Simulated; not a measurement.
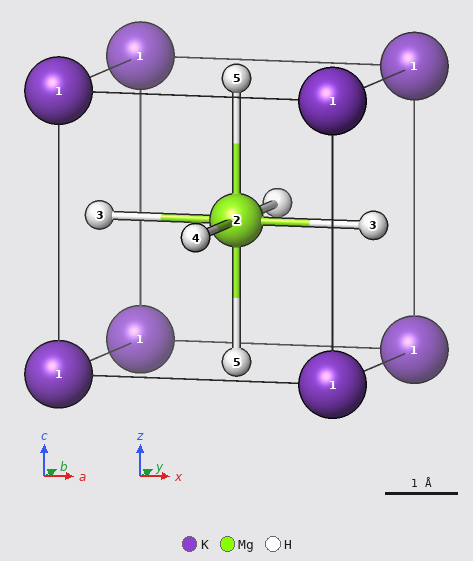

A scan of a crystal of KMgH3 (Pm-3m): the cell is strained equally along x and y and separately along z, with the atoms kept at their fractional coordinates. x, y and z are the Cartesian axes of the input. The picture shows the reference cell. Style: ball-and-stick. Shown: the cell of the calculation, slightly off an axis.

Method: DFT LDA, scalar-relativistic, plane waves, PAW. Settings: plane-wave cutoff 420 eV; k-point mesh 8 × 8 × 8; occupations gaussian; smearing width 0.05 eV; no spin polarisation. Energies (free energies at the smearing named) are counted from the cell as listed in its source, which wasn't relaxed.

Input
```yaml
crystal:
  lattice:
    - [4.025, 0.0, 0.0]
    - [0.0, 4.025, 0.0]
    - [0.0, 0.0, 4.025]
  atoms:
    - { symbol: K, position: [0.0, 0.0, 0.0] }
    - { symbol: Mg, position: [0.5, 0.5, 0.5] }
    - { symbol: H, position: [0.0, 0.5, 0.5] }
    - { symbol: H, position: [0.5, 0.0, 0.5] }
    - { symbol: H, position: [0.5, 0.5, 0.0] }
basis:
  ecutwfc: 420
kpoints:
  mp_grid: { grid: [8, 8, 8] }
hamiltonian:
  xc: lda
scf:
  occupations: { method: gaussian, width: 0.05 }
output:
  forces: true
  stress: true
  eigenvalues: true
  write_density: true
  write_potential: true
  elf: true
  volumetric_format: npy
```

Command:
```bash
dft run input.yaml --threads 1 --pin off --max-ram 2560MiB --backend cpu --events-out ev --progress --plain --runs-dir out
```

Q: Predict the energy profile on a grid with rows −0.050, −0.025, 0.000, 0.025, 0.050 and columns −0.050, −0.025, 0.000, 0.025, 0.050 (strain along x and y; strain along z).

A: Rows: strain along x and y; columns: strain along z; values in meV/atom.

|  | −0.050 | −0.025 | 0.000 | 0.025 | 0.050 |
| --- | --- | --- | --- | --- | --- |
| −0.050 | −2.9 | −6.4 | −5.8 | −1.8 | 4.9 |
| −0.025 | −8.9 | −10.3 | −7.8 | −2.0 | 6.3 |
| 0.000 | −5.0 | −4.4 | 0.0 | 7.4 | 17.3 |
| 0.025 | 7.0 | 9.5 | 15.6 | 24.6 | 36.0 |
| 0.050 | 25.5 | 29.8 | 37.5 | 48.1 | 60.9 |

In pairs of (strain along x and y; strain along z): the lowest computed point lies at (−0.025, −0.025) (−10.3 meV/atom), the highest at (0.050, 0.050) (60.9 meV/atom). The valley is tilted: raising the in-plane strain is made harder by raising the strain along z. Over the ranges scanned the energy rises more along the first axis, the in-plane strain. The pressure runs from −6.1 GPa at (0.050, 0.050) to 3.2 GPa at (−0.050, −0.050).

Time and hardware: 25 of the runs behind this (LDA single point; inputs of 5 atoms) took 2.9 to 7.5 s of wall time each (median 4.6 s), on one thread of Arm Neoverse V1. The hosts were shared with other jobs. The program was a development build.
